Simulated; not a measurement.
Start from this file.

```
Mg F
1.0
     5.01234    0.00000    0.00000
     0.00000    5.01234    0.00000
     0.00000    0.00000    5.01234
Mg F
4 8
Direct
  0.00000 0.50000 0.50000
  0.50000 0.50000 0.00000
  0.50000 0.00000 0.50000
  0.00000 0.00000 0.00000
  0.33993 0.16007 0.83993
  0.16007 0.83993 0.33993
  0.83993 0.33993 0.16007
  0.66007 0.66007 0.66007
  0.33993 0.33993 0.33993
  0.16007 0.66007 0.83993
  0.83993 0.16007 0.66007
  0.66007 0.83993 0.16007
```

Before looking at a picture, describe the arrangement of atoms.

It has the composition MgF₂. The structure has Pa-3 (No. 205) symmetry and a primitive cubic lattice. One cell contains 4 Mg, 8 F, 12 atoms in all. The neighbours of Mg are six F in a distorted octahedral arrangement at 2.05 Å. The coordination shell of F holds three Mg in a trigonal planar arrangement at 2.05 Å. The bonds build a three-dimensional framework.

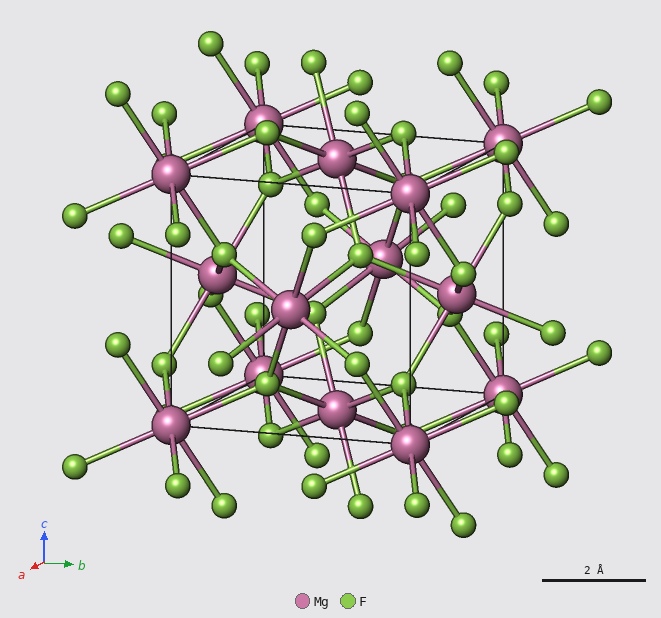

Ball-and-stick drawing of the structure, looking slightly off an axis. The wireframe shows the conventional unit cell. The bonded neighbours beyond the faces are included. Colours: magnesium pink, fluorine green.

Its origin is a structure listed in the Materials Project. The atoms were relaxed in a fixed cell with the program, DFT, PBE, plane-wave PAW, scalar-relativistic.

Time and hardware: the run behind this (12 atoms in its input) took 16 s of wall time on one thread of Arm Neoverse V2, with a peak memory of 0.44 GiB. Launch command: `dft run input.yaml --threads 1 --pin off --max-ram 3072MiB --backend cpu --events-out ev --progress --plain --runs-dir out`. The host was shared with other jobs. The program was a development build.
